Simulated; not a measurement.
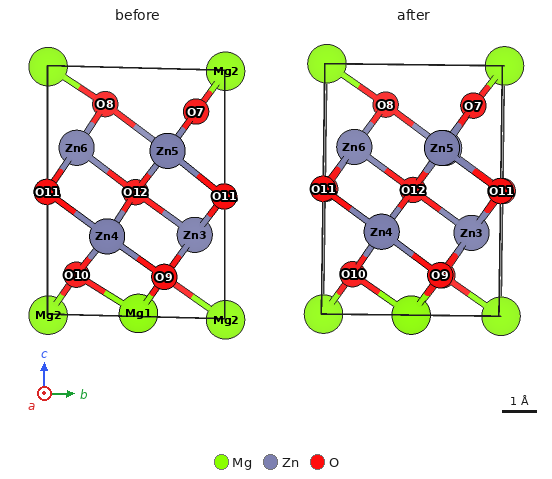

The structure of solid MgZn2O3 (set up in P1) (coarse preliminary run) before (left) and after (right) a relaxation, at one scale.

The picture is a ball-and-stick view of the cell of the calculation, seen along the a axis.

These are results of an electronic-structure code, DFT PBE, scalar-relativistic, plane waves, PAW, not measurements. Settings: plane-wave cutoff 420 eV; k-point mesh 4 × 4 × 2; occupations gaussian; smearing width 0.1 eV; no spin polarisation; cell and atoms relaxed; force threshold 0.025 eV/Å; at most 60 steps.

Summarise the run.

After 4 accepted moves (6 points after the start) the energy has fallen by 0.396 eV per cell of the calculation. Largest force component: 1.1 eV/Å at the start, 0.0027 eV/Å at the end. The pressure goes from 2.66 to −0.02 GPa. The SCF was repeated twice at an unchanged geometry on a basis and grid sized afresh for the cell, which shifted the energy by 8.1 meV per cell of the calculation at most. Zn4 moves most relative to the cell: 0.13 Å roughly along [2 0 1]. By element the largest moves are Zn 0.13 Å, Mg 0.12 Å, O 0.12 Å. Cell: a 3.055 → 3.051 Å (−0.1 %), b 5.275 → 5.274 Å (0.0 %), c 7.380 → 7.437 Å (+0.8 %), α 91.5° → 89.9°, β 90.1° → 90.0°, γ 87.6° → 90.0°. Volume +0.7 %. Some distances before and after: Zn5–O8 2.314 → 2.166 Å, Zn4–O10 2.027 → 2.174 Å, Mg1–O9 1.990 → 2.127 Å, Zn3–O11 2.042 → 2.162 Å. Bond angles that change, for instance: O7–Mg1–O10 171.1° → 180.0°, O7–Mg1–O9 95.9° → 88.5°, O8–Mg1–O9 172.9° → 180.0°. Within 0.06 Å the space group is P1 at the start and P-3m1 at the end; at a tighter tolerance it can be lower. Cost: 110 s on 1 thread of AMD EPYC 7R43 64-Core Processor (Zen 3) (shared host), peak memory 0.47 GiB.
